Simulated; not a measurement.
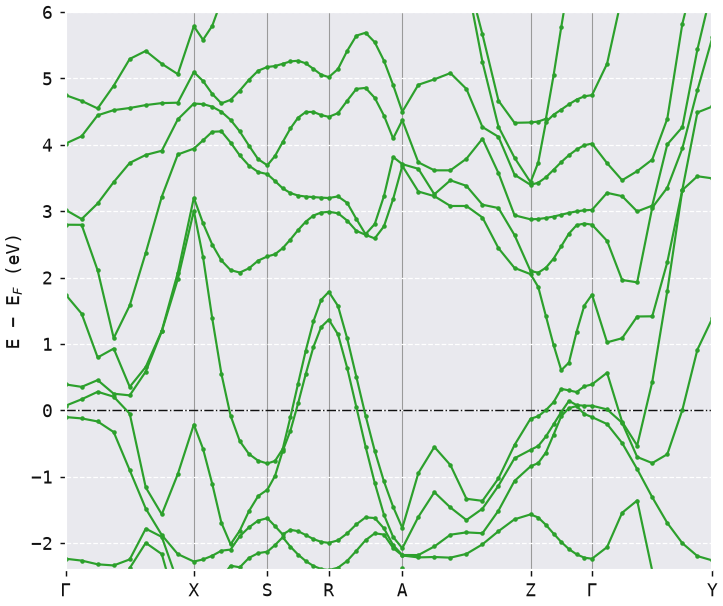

What does this figure show?

Band structure of TaW, space group Cmmm, 2 atoms in the primitive cell (a = 2.82 Å, b = 2.82 Å, c = 4.52 Å, α = 90.00°, β = 90.00°, γ = 110.04°). PBEsol, all-electron LAPW, inner shells corrected to Dirac's equation, no spin polarisation, no spin-orbit coupling, 10×10×6 k mesh, Fermi-Dirac smearing of 0.05 eV. Energies are counted from the Fermi level. The path runs straight from each named point to the next.

A metal: bands cross the Fermi level along this path. At X the nearest levels lie 0.21 eV below and 3.00 eV above the Fermi level.

Spin-orbit coupling is left out, which matters for W and Ta. The cell is at −5 GPa in this functional. The cell comes from a database of computed structures, and whether it is the stable form of this composition wasn't checked. Bands are joined in order of energy, so crossings between the computed points show as kinks or gaps. In reduced coordinates of the cell that was run, X is (0.372, 0.372, 0), S is (0, 0.5, 0), R is (0, 0.5, 0.5), A is (0.372, 0.372, 0.5), Z is (0, 0, 0.5) and Y is (−0.5, 0.5, 0).

Time and hardware: the PBEsol band structure behind this (2 atoms in its input) took 2.9 min (wall time) on one thread of Intel Xeon at 2.5 GHz (Skylake/Cascade Lake), with a peak memory of 0.72 GiB. The host was shared with other jobs. The program was a development build.
